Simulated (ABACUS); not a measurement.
Electronic-structure run of NaCl (part 2 of 2)

Continued. System: NaCl (Fm-3m, 2 atoms in the cell). Method: Kohn-Sham DFT of a periodic cell, HCTH407, PseudoDojo NC SR 0.4.1 PBE standard, no spin polarisation (ABACUS 3.10.1); cutoff 1210.91 eV, 6×6×6 k-mesh, fermi-dirac of 0.05 eV. The structure derives from a Materials Project entry.

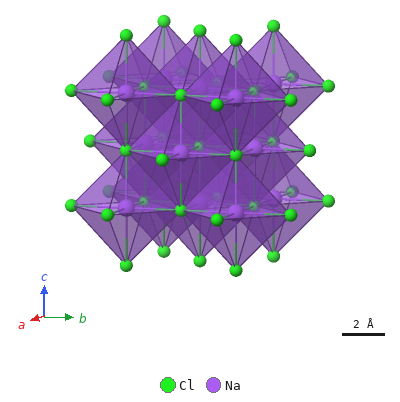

Fig. 1: The structure (polyhedral view of the cell 4 times as large as that of the calculation, set on its symmetry axes, seen slightly off an axis; polyhedra are completed across the faces of the cell).

The program's output, continued:
```
----------------------------------------------------------
 E_KohnSham     -125.2140139239      -1703.6240588167
 E_Harris       -125.3459471964      -1705.4191030787
 E_Fermi        0.2980627805         4.0553521772
----------------------------------------------------------

 PW ALGORITHM --------------- ION=   1  ELEC=   3--------------------------------

 Density error is 0.000545377566947
                          Error Threshold = 2.4962059858e-05
----------------------------------------------------------
     Energy           Rydberg                 eV
----------------------------------------------------------
 E_KohnSham     -125.2150370082      -1703.6379785918
 E_Harris       -125.2387989451      -1703.9612763304
 E_Fermi        0.3004141208         4.0873438024
----------------------------------------------------------

 PW ALGORITHM --------------- ION=   1  ELEC=   4--------------------------------

 Density error is 2.33400188593e-06
                          Error Threshold = 3.40860979342e-06
----------------------------------------------------------
     Energy           Rydberg                 eV
----------------------------------------------------------
 E_KohnSham     -125.2151848596      -1703.6399902137
 E_Harris       -125.2156563861      -1703.6464056604
 E_Fermi        0.3023501245         4.1136844836
----------------------------------------------------------

 PW ALGORITHM --------------- ION=   1  ELEC=   5--------------------------------

 Density error is 2.6982895415e-07
                          Error Threshold = 1.45875117871e-08
----------------------------------------------------------
     Energy           Rydberg                 eV
----------------------------------------------------------
 E_KohnSham     -125.2151932619      -1703.6401045329
 E_Harris       -125.2146481329      -1703.6326876730
 E_Fermi        0.3022891165         4.1128544273
----------------------------------------------------------

 PW ALGORITHM --------------- ION=   1  ELEC=   6--------------------------------

 Density error is 9.40077483904e-09
                          Error Threshold = 1.68643096344e-09
----------------------------------------------------------
     Energy           Rydberg                 eV
----------------------------------------------------------
 E_KohnSham     -125.2151952485      -1703.6401315622
 E_KS(sigma->0) -125.2151952485      -1703.6401315622
 E_Harris       -125.2144244161      -1703.6296438487
 E_band         -17.4819843563       -237.8545995927
 E_one_elec     -73.5780702386       -1001.0810030893
 E_Hartree      41.5284391032        565.0234008499
 E_xc           -23.7208261321       -322.7383966639
 E_Ewald        -69.4447379810       -944.8441326589
 E_entropy(-TS) 0.0000000000         0.0000000000
 E_descf        0.0000000000         0.0000000000
 E_exx          0.0000000000         0.0000000000
 E_Fermi        0.3022881635         4.1128414614
----------------------------------------------------------

 charge density convergence is achieved
 final etot is -1703.6401316 eV
 EFERMI = 4.1128414614 eV

 STATE ENERGY(eV) AND OCCUPATIONS    NSPIN == 1
 1/4 kpoint (Cartesian) = 0.0000 0.0000 0.0000 (4279 pws)
       1       -48.4369     0.00925926
       2       -20.1760     0.00925926
       3       -20.1760     0.00925926
       4       -20.1760     0.00925926
       5       -11.5082     0.00925926
       6        1.18560     0.00925926
       7        1.18560     0.00925926
       8        1.18560     0.00925926
       9        7.18294    1.99555e-29
      10        12.7470    9.35126e-78
      11        12.7470    9.35126e-78
      12        12.7470    9.35126e-78
      13        14.6933        0.00000
      14        14.6933        0.00000
      15        17.3108        0.00000
      16        19.2948        0.00000
      17        19.2948        0.00000
      18        19.2948        0.00000

 2/4 kpoint (Cartesian) = 0.029825 0.029825 0.029825 (4155 pws)
       1       -48.4367      0.0740741
       2       -20.1828      0.0740741
       3       -20.1764      0.0740741
       4       -20.1764      0.0740741
       5       -11.4290      0.0740741
       6       0.635857      0.0740741
       7        1.11906      0.0740741
       8        1.11906      0.0740741
       9        7.96085    2.79409e-35
      10        12.1089    2.61069e-71
      11        13.0230    3.00139e-79
      12        13.0230    3.00139e-79
      13        14.4588        0.00000
      14        14.4588        0.00000
      15        18.2360        0.00000
      16        19.4727        0.00000
      17        20.5247        0.00000
      18        20.5247        0.00000

 3/4 kpoint (Cartesian) = 0.059650 0.059650 0.059650 (4206 pws)
       1       -48.4363      0.0740741
       2       -20.1962      0.0740741
       3       -20.1774      0.0740741
       4       -20.1774      0.0740741
       5       -11.2637      0.0740741
       6      -0.251418      0.0740741
       7       0.991704      0.0740741
       8       0.991704      0.0740741
       9        9.04572    1.05491e-44
      10        12.0205    1.53076e-70
      11        12.8330    1.34042e-77
      12        12.8330    1.34042e-77
      13        15.5441        0.00000
      14        15.5441        0.00000
      15        17.4768        0.00000
      16        20.8136        0.00000
      17        21.9068        0.00000
      18        21.9068        0.00000

 4/4 kpoint (Cartesian) = 0.089475 0.089475 0.089475 (4164 pws)
       1       -48.4361      0.0370370
       2       -20.2029      0.0370370
       3       -20.1779      0.0370370
       4       -20.1779      0.0370370
       5       -11.1774      0.0370370
       6      -0.634234      0.0370370
       7       0.930642      0.0370370
       8       0.930642      0.0370370
       9        9.23800    1.12736e-46
      10        12.6082    6.01535e-76
      11        12.6082    6.01535e-76
      12        12.6912    1.14299e-76
      13        17.2336        0.00000
      14        17.2336        0.00000
      15        17.2782        0.00000
      16        19.0058        0.00000
      17        19.4567        0.00000
      18        19.4567        0.00000

------------------------------------------------------------------------------------------
 TOTAL-FORCE (eV/Angstrom)
------------------------------------------------------------------------------------------
                       Cl1         0.0000000000         0.0000000000         0.0000000000
                       Na1         0.0000000000         0.0000000000         0.0000000000
------------------------------------------------------------------------------------------

----------------------------------------------------------------
 TOTAL-STRESS (KBAR)
----------------------------------------------------------------
        45.3636508189         0.0000000000         0.0000000000
         0.0000000000        45.3636508189        -0.0000000000
         0.0000000000        -0.0000000000        45.3636508189
----------------------------------------------------------------
 TOTAL-PRESSURE: 45.363651 KBAR

 --------------------------------------------
 !FINAL_ETOT_IS -1703.6401315622292714 eV
 --------------------------------------------
```

Standard output:
```
ABACUS v3.10.1

               Atomic-orbital Based Ab-initio Computation at UStc

 dft_functional readin is: GGA_XC_HCTH_407
 dft_functional in pseudopot file is: PBE
 Please make sure this is what you need
 dft_functional readin is: GGA_XC_HCTH_407
 dft_functional in pseudopot file is: PBE
 Please make sure this is what you need

%%%%%%%%%%%%%%%%%%%%%%%%%%%%%%%%%%%%%%%%%%%%%%%%%%%%%%%%%%%%%%%%%%%%%%%%%%%%%%%%%%%%%%%%%%%%%%%%%%%%%%%%%
 Warning: the number of valence electrons in pseudopotential > 1 for Na: [Ne] 3s1
 Pseudopotentials with additional electrons can yield (more) accurate outcomes, but may be less efficient.
 If you're confident that your chosen pseudopotential is appropriate, you can safely ignore this warning.
%%%%%%%%%%%%%%%%%%%%%%%%%%%%%%%%%%%%%%%%%%%%%%%%%%%%%%%%%%%%%%%%%%%%%%%%%%%%%%%%%%%%%%%%%%%%%%%%%%%%%%%%%

 UNIFORM GRID DIM        : 45 * 45 * 45
 UNIFORM GRID DIM(BIG)   : 45 * 45 * 45
func,idGGA_XC_HCTH_407 164
 ---------------------------------------------------------
 Self-consistent calculations for electrons
 ---------------------------------------------------------
 SPIN    KPOINTS         PROCESSORS  THREADS
 1       16              4           4
 ---------------------------------------------------------
 Use plane wave basis
 ---------------------------------------------------------
 ELEMENT NATOM       XC
 Cl      1
 Na      1
 ---------------------------------------------------------
 Initial plane wave basis and FFT box
 ---------------------------------------------------------
 -------------------------------------------
 SELF-CONSISTENT :
 -------------------------------------------
 START CHARGE      : atomic
 ITER       ETOT/eV          EDIFF/eV         DRHO
 DA1     -1.70336288e+03   0.00000000e+00   8.7049e-02
 DA2     -1.70362406e+03  -2.61175490e-01   3.9939e-03
 DA3     -1.70363798e+03  -1.39197751e-02   5.4538e-04
 DA4     -1.70363999e+03  -2.01162188e-03   2.3340e-06
 DA5     -1.70364010e+03  -1.14319258e-04   2.6983e-07
 DA6     -1.70364013e+03  -2.70293205e-05   9.4008e-09
----------------------------------------------------------------
 TOTAL-STRESS (KBAR)
----------------------------------------------------------------
        45.3636508189         0.0000000000         0.0000000000
         0.0000000000        45.3636508189        -0.0000000000
         0.0000000000        -0.0000000000        45.3636508189
----------------------------------------------------------------
 TOTAL-PRESSURE: 45.363651 KBAR
```

This output came from the following input.

Input file:
```
INPUT_PARAMETERS
suffix              NaCl
calculation         scf
basis_type          pw
pseudo_dir          ./
symmetry            1
dft_functional      GGA_XC_HCTH_407
ecutwfc             89
pseudo_rcut         10
nspin               1
nbands              18
ks_solver           dav
smearing_method     fd
smearing_sigma      0.00367493
scf_thr             1e-08
scf_nmax            100
mixing_type         broyden
mixing_beta         0.7
cal_force           1
cal_stress          1
out_chg             1
kpar                4
```

File STRU:
```
ATOMIC_SPECIES
Cl 35.4500 Cl.upf
Na 22.9898 Na.upf

LATTICE_CONSTANT
1.8897261246

LATTICE_VECTORS
0.0000000000 2.7940632177 2.7940632177
2.7940632177 0.0000000000 2.7940632177
2.7940632177 2.7940632177 0.0000000000

ATOMIC_POSITIONS
Direct

Cl
0.0
1
0.5000000000 0.5000000000 0.5000000000 1 1 1

Na
0.0
1
0.0000000000 0.0000000000 0.0000000000 1 1 1
```

File KPT:
```
K_POINTS
0
Gamma
6 6 6 0 0 0
```

Run as:
```bash
OMP_NUM_THREADS=1 mpirun -np 4 abacus > log
```

Results in brief:

```tsv
quantity	value
outcome	converged
space group (tolerance 0.01 Å)	Fm-3m (225)
electrons treated	16
free energy	−1703.6401 eV
Fermi energy of the self-consistent step	4.113 eV
gap on the k-point mesh	6.00 eV
pressure	4.54 GPa
largest force (length of the vector)	under 0.001 eV/Å
hardware	4 threads of Intel Xeon (Granite Rapids), 64 GiB of memory available, shared host
```
